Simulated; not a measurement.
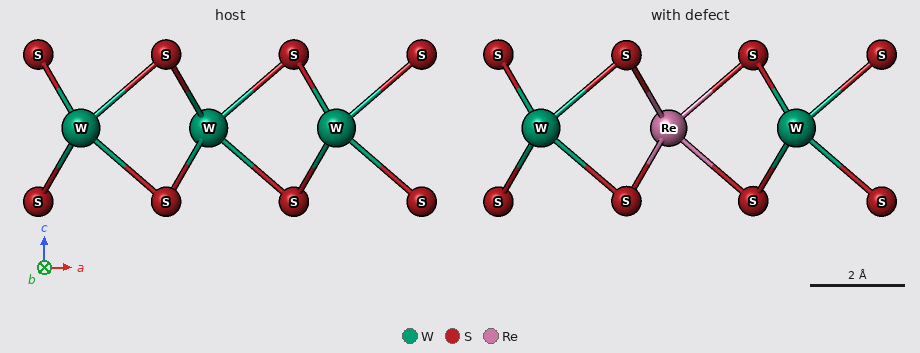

Left: perfect WS₂. Right: the same region with one point defect, after relaxing the atoms in a supercell of 48 sites. The picture is a ball-and-stick view of the atoms within 5.4 Å of one point, in a slice 4.2 Å thick across the line of sight, seen along the b axis.

Method: DFT PBE+D3(BJ), scalar-relativistic, plane waves, PAW. (plane-wave cutoff 420 eV; k-point mesh 1 × 1 × 1; occupations gaussian; smearing width 0.01 eV; collinear spin) The cell is small and the k-mesh coarse, so the numbers are rough. A uniform background neutralises the charged cell. The axes drawn are those of the host's conventional cell.

Question: What kind of defect was made?

Answer: A tungsten atom is replaced by rhenium.

The charge state of the cell is +1.

Question: What does the relaxation do around it?

Answer: In the host the W atom has 6 S at 2.41 Å; the Re atom ends with 6 S at 2.39 Å. The cell ends without a net magnetic moment.

Wall times with 48 atoms in the input, where recorded: PBE+D3(BJ) single point, 11 s; PBE+D3(BJ) relaxation, 2 min. They ran on 4 threads of Arm Neoverse V2. Each time covers all that its run computed. The machines were shared, so the times are rough. The program was a development build.
